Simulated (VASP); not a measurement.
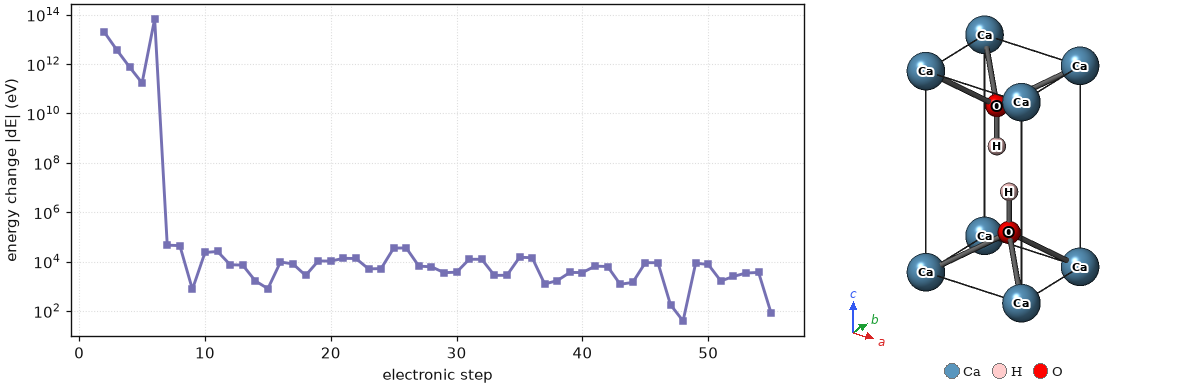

Beside the plot: the structure in its conventional cell.

The plot shows the electronic steps of a calculation: energy change |dE|.

CaH₂O₂ (5 atoms in the cell), run with VASP.

INCAR
```
ENCUT = 520.000000
SIGMA = 0.020000
EDIFF = 1.00e-07
PREC = Accurate
IBRION = -1
ISIF = 2
ISMEAR = -1
NBANDS = 20
NSW = 0
LASPH = .TRUE.
LCHARG = .FALSE.
LWAVE = .FALSE.
LREAL = .FALSE.
METAGGA = M06L
ISYM = 0
NELM = 55
```

KPOINTS
```
KPOINTS created by Atomic Simulation Environment
0
Gamma
4 4 4
0 0 0
```

POSCAR
```
Ca H  O
 1.0000000000000000
     3.5676648940273217    0.0000000000287143   -0.0000000000000000
    -1.7838324470385281    3.0896884304032204   -0.0000000000000000
     0.0000000000000000   -0.0000000000000000    4.7628982078559465
 Ca  H   O
   1   2   2
Cartesian
 -0.0000000000000000  0.0000000000000000 -0.0000000000000000
 -0.0000000000165782  2.0597922869450516  2.6551705430705166
  1.7838324470053710  1.0298961434868830  2.1077276647854295
 -0.0000000000165782  2.0597922869450516  3.6187127896045701
  1.7838324470053710  1.0298961434868830  1.1441854182513758
```

### Did the calculation converge?

The run gave up at step 55 without converging. The energy change wanders between about 40 and 9 × 10³ over the last 15 steps, with no lasting fall. The jump at step 6 comes where the charge density, held fixed for the first 5 steps, starts to be updated.

### Read the energy change at the first and at the last step drawn.

It starts near 2 × 10¹³ and ends near 80 eV.

The VASP run behind this (5 atoms in its input) lasted 7.7 min of wall time on one MPI rank of Intel Xeon Platinum 8488C. Command: `mpirun -np 1 vasp_std`. The host was shared with other jobs.
